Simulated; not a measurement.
A series of calculations on PtSe2

Part 1: Vibrations

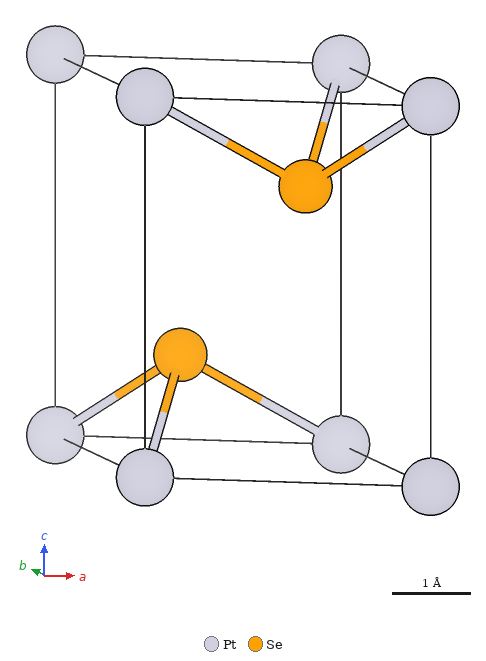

Lattice vibrations of solid PtSe$_{2}$ relaxed at −1 GPa, at the zone centre. A ball-and-stick model of the cell of the calculation, seen slightly off an axis.

Theory: DFT PBEsol, scalar-relativistic, plane waves, PAW.

The input:
```yaml
crystal:
  lattice:
    - [3.7659499935, 0.0, 0.0]
    - [-1.8829749967, 3.2614083637, 0.0]
    - [0.0, 0.0, 4.9623379581]
  atoms:
    - { symbol: Pt, position: [0.0, 0.0, 0.0] }
    - { symbol: Se, position: [0.3333333333, 0.6666666667, 0.2560383608] }
    - { symbol: Se, position: [0.6666666667, 0.3333333333, 0.7439616392] }
basis:
  ecutwfc: 420
kpoints:
  mp_grid: { grid: [12, 12, 8] }
hamiltonian:
  xc: pbesol
scf:
  occupations: { method: fermi_dirac, width: 0.15 }
output:
  eigenvalues: true
phonons:
  method: dfpt
  eigenvectors: true
```

Run as
```bash
dft run input.yaml --threads 1 --pin off --max-ram 3072MiB --backend cpu --events-out ev --progress --plain --runs-dir out
```

The frequencies depend somewhat on the k-mesh and the smearing.

### Give the spectrum at this point.

The calculation's cell holds 3 atoms, so there are 6 optical modes, in 4 levels. The optical modes span E_g + A₁g + E_u + A₂u. No level is unstable.

```json
{"level": "1", "symmetry": "E_g", "frequency (cm⁻¹)": "159", "activity": "Raman-active"}
{"level": "2", "symmetry": "A₁g", "frequency (cm⁻¹)": "196", "activity": "Raman-active"}
{"level": "3", "symmetry": "E_u", "frequency (cm⁻¹)": "211", "activity": "infrared-active"}
{"level": "4", "symmetry": "A₂u", "frequency (cm⁻¹)": "214", "activity": "infrared-active"}
```

In this calculation the crystal has no gap, so free carriers would screen its infrared response.

The displacement patterns (one member of each degenerate set):

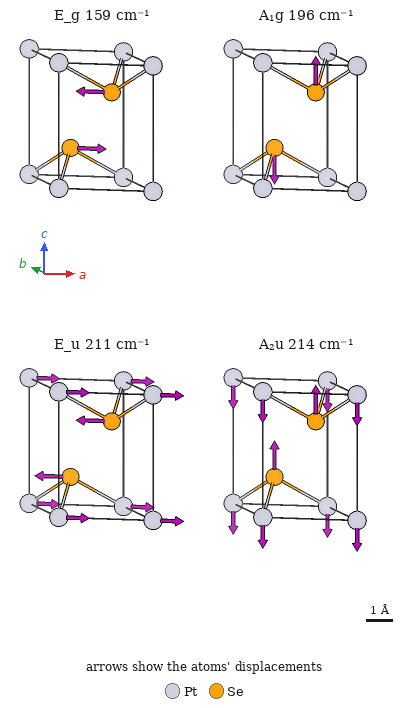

Part 2: Softest mode

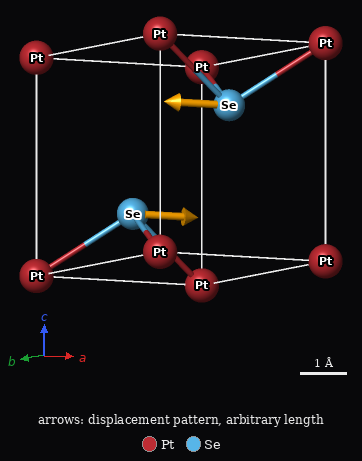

The lowest optical mode of crystalline PtSe2 relaxed at −1 GPa, space group P-3m1 (No. 164), at the zone centre. The orange arrows are the displacements of the atoms (eigenvector over the root of the mass), of arbitrary overall length and sign. The picture is a ball-and-stick view of the cell of the calculation, seen from a free direction.

Method: DFT PBE+D3(BJ), scalar-relativistic, plane waves, PAW. Settings: plane-wave cutoff 420 eV; k-point mesh 12 × 12 × 10; occupations fermi dirac; smearing width 0.15 eV; target pressure -1 GPa; no spin polarisation.

The frequencies depend somewhat on the k-mesh and the smearing.

**Is the structure stable against all modes at this point?**

Yes: this softest mode has a real frequency, and so have all others here. That speaks for this wave vector alone: the rest of the zone isn't judged here. This is the E_g mode (doubly degenerate; one member of the set is drawn) at 155 cm⁻¹, the lowest optical level, Raman-active by symmetry. The Pt atoms stay at rest; atoms of one kind move against one another, with no net shift of their sublattice.

Part 3: Softest mode

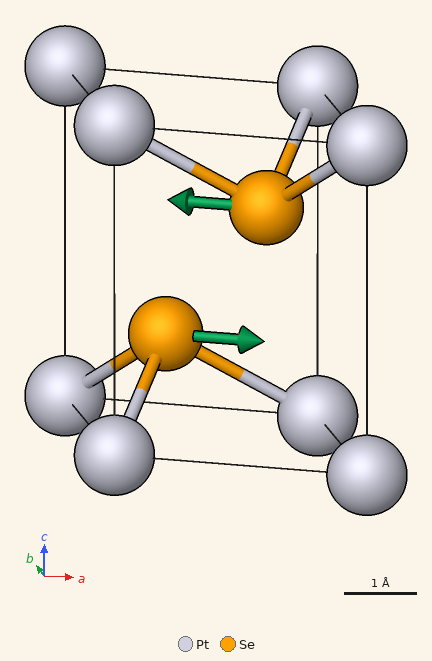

The lowest optical mode of solid PtSe2 relaxed at 1 GPa, space group P-3m1 (No. 164), at the zone centre. The green arrows give the relative displacements of the atoms. Style: ball-and-stick. Shown: the cell of the calculation, slightly off an axis.

Theory: DFT PBE+D3(BJ), scalar-relativistic, plane waves, PAW.

Input
```yaml
crystal:
  lattice:
    - [3.7654516749, 0.0, 0.0]
    - [-1.8827258374, 3.2609768072, 0.0]
    - [0.0, 0.0, 4.7627423507]
  atoms:
    - { symbol: Pt, position: [0.0, 0.0, 0.0] }
    - { symbol: Se, position: [0.3333333333, 0.6666666667, 0.2685880547] }
    - { symbol: Se, position: [0.6666666667, 0.3333333333, 0.7314119453] }
basis:
  ecutwfc: 420
kpoints:
  mp_grid: { grid: [12, 12, 10] }
hamiltonian:
  xc: pbe
  dispersion: d3bj
scf:
  occupations: { method: fermi_dirac, width: 0.15 }
output:
  eigenvalues: true
phonons:
  method: dfpt
  eigenvectors: true
```

Run as
```bash
dft run input.yaml --threads 1 --pin off --max-ram 3072MiB --backend cpu --events-out ev --progress --plain --runs-dir out
```

The frequencies depend somewhat on the k-mesh and the smearing.

Question: Is this crystal at a minimum with respect to the drawn distortion?

Answer: Yes: this softest mode has a real frequency, and so have all others here. That speaks for this wave vector alone: the rest of the zone isn't judged here. This is the E_g mode (doubly degenerate; one member of the set is drawn) at 156 cm⁻¹, the lowest optical level, Raman-active by symmetry. The Pt atoms stay at rest; atoms of one kind move against one another, with no net shift of their sublattice.

Wall time of the runs: PBEsol phonon run, 1.8 min; PBE+D3(BJ) phonon run (2 runs), 1.9 to 6.2 min each. They ran on one thread of AMD EPYC 9R45 (Zen 5) or Intel Xeon Platinum 8259CL (Skylake/Cascade Lake). The times give a sense of scale, and aren't a controlled comparison. The hosts were shared, and the program was a development build.
